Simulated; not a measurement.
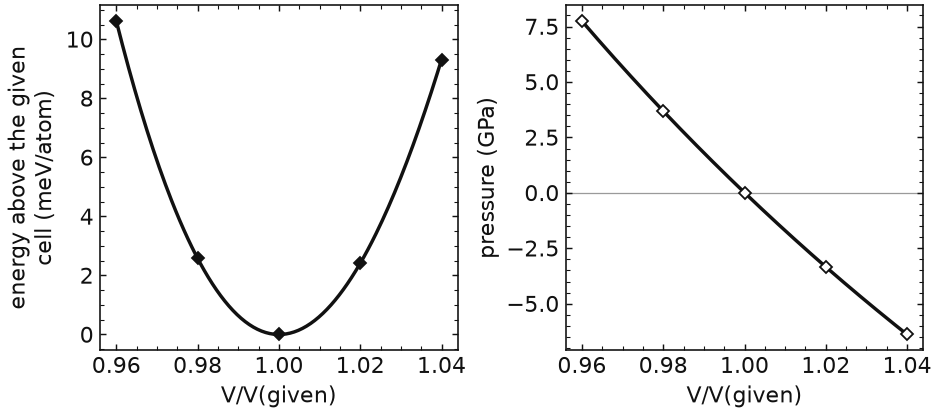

The plot gives the computed energy above the given cell and pressure against V/V(given) for BP, space group F-43m (No. 216).

Cell as given: a = 3.175 Å, b = 3.175 Å, c = 3.175 Å, α = 60.00°, β = 60.00°, γ = 60.00°; 2 atoms.

How it was computed, with an electronic-structure code: plane-wave density functional theory, PAW datasets, Gaussian smearing 0.05 eV: equation of state, the given zero-pressure cell scaled in volume with shape and atoms relaxed (as far as symmetry leaves them free). Level: LDA, no spin polarisation. The state reached is without moments.

- exact exchange fraction: 0
- fraction rule: fixed
- exchange screening: 0 1/Å
- wave cutoff: 420 eV
- k mesh: 8×8×8

V(given) is 11.32 Å³/atom.

Give the values behind the plot as a table.

| V/V(given) | energy above the given cell (meV/atom) | pressure (GPa) |
| --- | --- | --- |
| 0.96 | 10.62 | 7.75 |
| 0.98 | 2.58 | 3.69 |
| 1.00 | 0.00 | 0.01 |
| 1.02 | 2.41 | −3.34 |
| 1.04 | 9.31 | −6.39 |

Run times: 5 of the runs behind this (LDA single point; inputs of 2 atoms) needed 0.39 to 0.95 s of wall time each (median 0.52 s), on 4 threads of Arm Neoverse V1. The hosts were shared, and the program was a development build.
